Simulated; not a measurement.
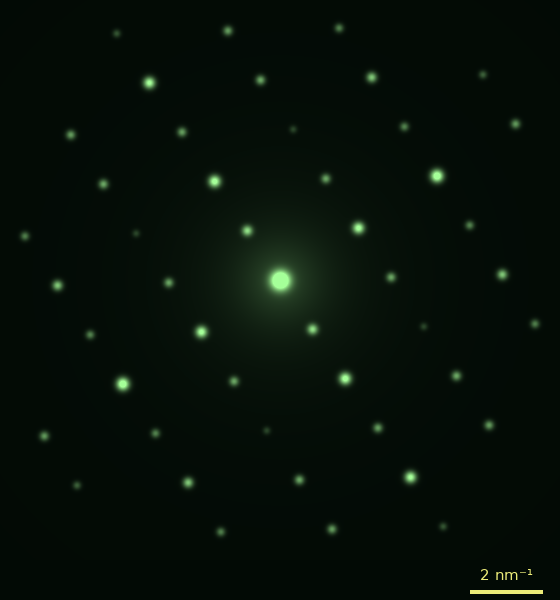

Computed electron diffraction pattern, 200 kV, single scattering only, B = 0.3 Å².

Phase: Cs2ThCl6, space group P-3m1 (No. 164), a = 7.597 Å, c = 6.051 Å (hexagonal axes). Structure: coordinates from a relaxation at fixed volume with the program, DFT r2SCAN, scalar-relativistic, plane waves, PAW.

```
Cs Th Cl
1.0
     7.59655    0.00000    0.00000
    -3.79827    6.57880    0.00000
     0.00000    0.00000    6.05130
Cs Th Cl
2 1 6
Direct
  0.33333 0.66667 0.73393
  0.66667 0.33333 0.26607
  0.00000 0.00000 0.00000
  0.17076 0.82924 0.24317
  0.17076 0.34152 0.24317
  0.65848 0.82924 0.24317
  0.82924 0.17076 0.75683
  0.34152 0.17076 0.75683
  0.82924 0.65848 0.75683
```

Determine the zone axis from the geometry of the pattern.

Answer. The spots form a rectangular net whose two shortest vectors correspond to d = 6.05 Å and 3.80 Å, 90.0° apart. They index as 0 0 1 and 1 -2 0, so the zone axis is [210] (or an equivalent direction of <210>).

The r2SCAN fixed-volume relaxation behind this (9 atoms in its input) took 14 s on 8 threads (processor not recorded). The program was a development build.
